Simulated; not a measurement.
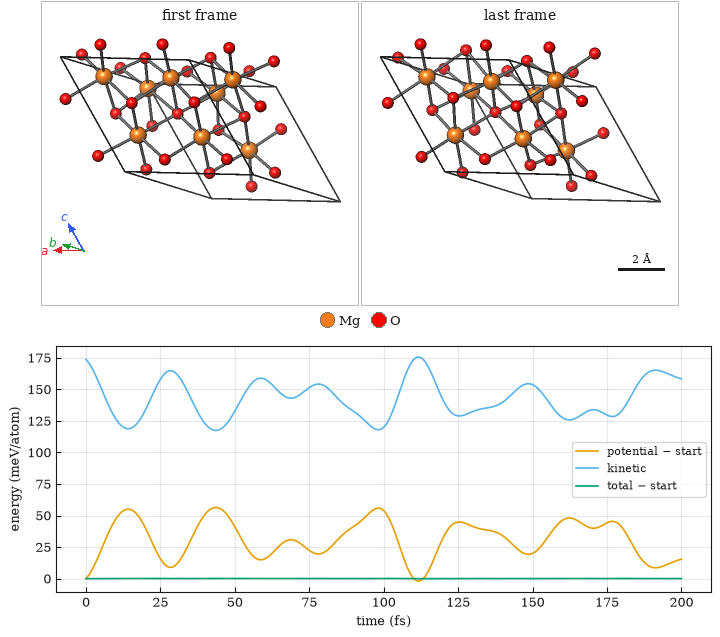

Molecular dynamics of MgO with a Mg vacancy (15 atoms in the cell, charge -2), 200 fs long. It starts from the last geometry of an earlier run, with fresh velocities. Style: ball-and-stick. Shown: the reduced simulation cell, from a free direction. Bonds to atoms that aren't drawn are left out. Lengths and directions refer to the drawn axes.

The calculation used DFT PBE, scalar-relativistic, plane waves, PAW. Settings: plane-wave cutoff 420 eV; k-point mesh 2 × 2 × 2; Fermi-Dirac smearing 0.002 eV; low-accuracy preset; constant energy (NVE); velocities drawn for 1440 K; time step 1 fs.

> Is this trajectory numerically sound?

The total energy stays between −0.027 and 0.16 meV per atom of its start. A straight-line fit has a slope that amounts to −0.0059 meV per atom over 200 fs (under 0.1 % of the mean kinetic energy), and the ripple about it is 0.3 % of the kinetic energy's fluctuation. With a drift under 2 % and a ripple under 7 %, the integration is accurate. The mean temperature in the second half is 1195 K (standard deviation 121 K). The potential energy in the second half lies on average 29.7 meV per atom above the first frame.

Limits of the set-up: the program's low-accuracy preset was used; the periodic images lie only 5.8 Å apart, so the values are limited by the cell's size; the cell is charged, on a uniform background, and energies carry no finite-size correction.

Cost: 7.3 min on 1 thread of Arm Neoverse V2 (shared host), peak memory 0.46 GiB.
